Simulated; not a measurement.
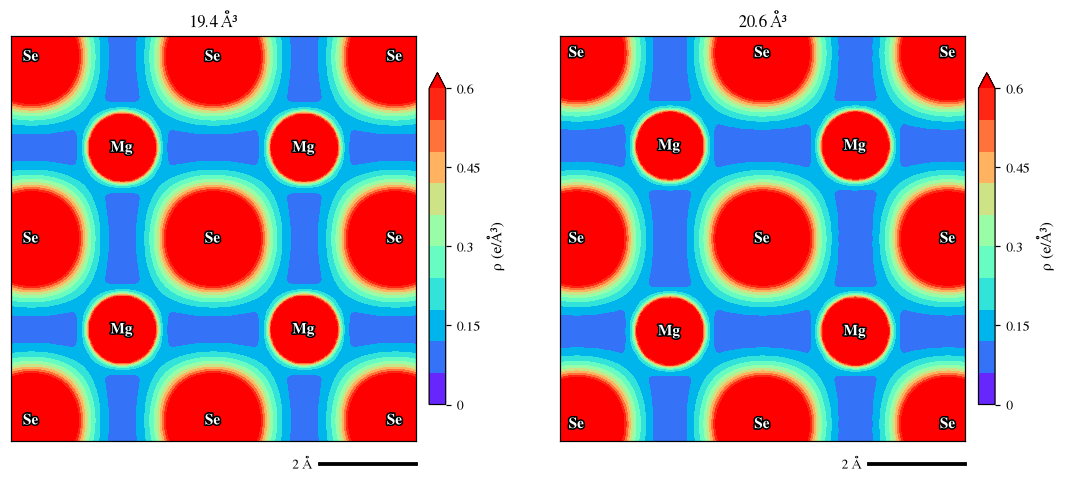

MgSe. The valence charge density (pseudo) of cells scaled evenly to different volumes (given per atom above each panel), on the (011) plane of each (indices in the axes of the cell below), at one length scale and on one colour scale.

Computed with Kohn-Sham DFT of a periodic cell, HSE06, built-in PAW.

The largest cell:

```
Se Mg
1.0
     0.00000    2.74355    2.74355
     2.74355    0.00000    2.74355
     2.74355    2.74355    0.00000
Se Mg
1 1
Direct
  0.50000 0.50000 0.50000
  0.00000 0.00000 0.00000
```

| volume (Å³/atom) | Mg–Se contact in the plane (Å) | ρ at its midpoint (e/Å³) | pressure (GPa) | gap on the mesh (eV) | 
| --- | --- | --- | --- | --- |
| 19.44 | 2.689 | 0.273 | 3.6 | 2.76 | 
| 19.84 | 2.707 | ? | ? | ? | 
| 20.65 | 2.744 | 0.251 | −0.7 | 2.64 | 

Question: What values belong in the row with question marks?

Answer: Over the known rows ln ρ falls by 1.53 per Å of Mg–Se distance (the line through the two), which gives 0.266 e/Å³ at 2.707 Å; the calculation gives 0.266 e/Å³. For the pressure, a straight line in volume between the neighbouring rows gives 2.2 GPa; the calculation gives 2.0. For the gap on the mesh, a straight line in volume between the neighbouring rows gives 2.72 eV; the calculation gives 2.72.

Timing: 3 timed runs behind this (HSE06 single point; inputs of 2 atoms) took 12 to 14 s of wall time each, on one NVIDIA H100 GPU, with 2 threads of AMD EPYC 7R13 (Zen 3). The hosts were shared with other jobs. The program was a development build.
